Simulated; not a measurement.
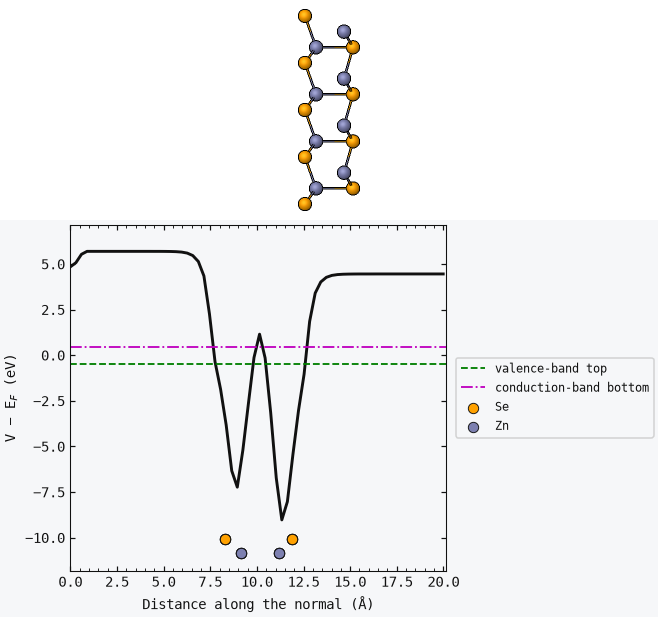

Plane-averaged electrostatic potential energy of an electron across the slab; circles at the bottom mark the heights of the atoms (positions after relaxation). The structure is drawn too.

System: a (111) slab cut from ZnSe (F-43m), ended by Zn above and Se below, 16 atoms in the cell. Starting structure of the relaxation:

```cif
data_structure
_symmetry_space_group_name_H-M 'P 1'
_symmetry_Int_Tables_number 1
_cell_length_a 8.1060
_cell_length_b 8.1060
_cell_length_c 20.1366
_cell_angle_alpha 90.000
_cell_angle_beta 90.000
_cell_angle_gamma 120.000
_cell_volume 1145.87
loop_
_atom_site_label
_atom_site_type_symbol
_atom_site_fract_x
_atom_site_fract_y
_atom_site_fract_z
_atom_site_occupancy
Se1 Se 0.50000 0.00000 0.39729 1
Se2 Se 0.50000 0.50000 0.39729 1
Se3 Se 0.00000 0.00000 0.39729 1
Se4 Se 0.00000 0.50000 0.39729 1
Zn1 Zn 0.16667 0.83333 0.43837 1
Zn2 Zn 0.16667 0.33333 0.43837 1
Zn3 Zn 0.66667 0.83333 0.43837 1
Zn4 Zn 0.66667 0.33333 0.43837 1
Se5 Se 0.66667 0.83333 0.56163 1
Se6 Se 0.66667 0.33333 0.56163 1
Se7 Se 0.16667 0.83333 0.56163 1
Se8 Se 0.16667 0.33333 0.56163 1
Zn5 Zn 0.33333 0.66667 0.60271 1
Zn6 Zn 0.33333 0.16667 0.60271 1
Zn7 Zn 0.83333 0.66667 0.60271 1
Zn8 Zn 0.83333 0.16667 0.60271 1
```

Method: DFT PBE, scalar-relativistic, plane waves, PAW, no spin polarisation, 2×2×1 k mesh, 420 eV cutoff.

What are the ionisation potential and the electron affinity of the slab?

From the vacuum level at the right face the ionisation potential is 4.94 eV and the electron affinity 3.98 eV; at the left face they are 6.18 and 5.22 eV. The slab's gap, their difference before rounding, is 0.96 eV.

Do the two faces differ, and what does that say about the slab's dipole?

The vacuum level is 1.24 eV higher at the left than at the right, so the slab carries a dipole along its normal; the ramp in the vacuum, at or near the edge of the plot, is the dipole correction that keeps each side flat.

How thick are slab and vacuum?

The outermost atoms are 3.6 Å apart, which leaves 16.5 Å of vacuum in a cell 20.1 Å high.

Cost: a run of the PBE relaxation behind this (16 atoms in its input) took 97 s of wall time on 4 threads of Arm Neoverse V1, with a peak memory of 1.8 GiB. The command was `dft run input.yaml --threads 4 --pin off --max-ram 10240MiB --backend cpu --events-out ev --progress --plain --runs-dir out`. The host was shared, so the time is rough. The program was a development build.
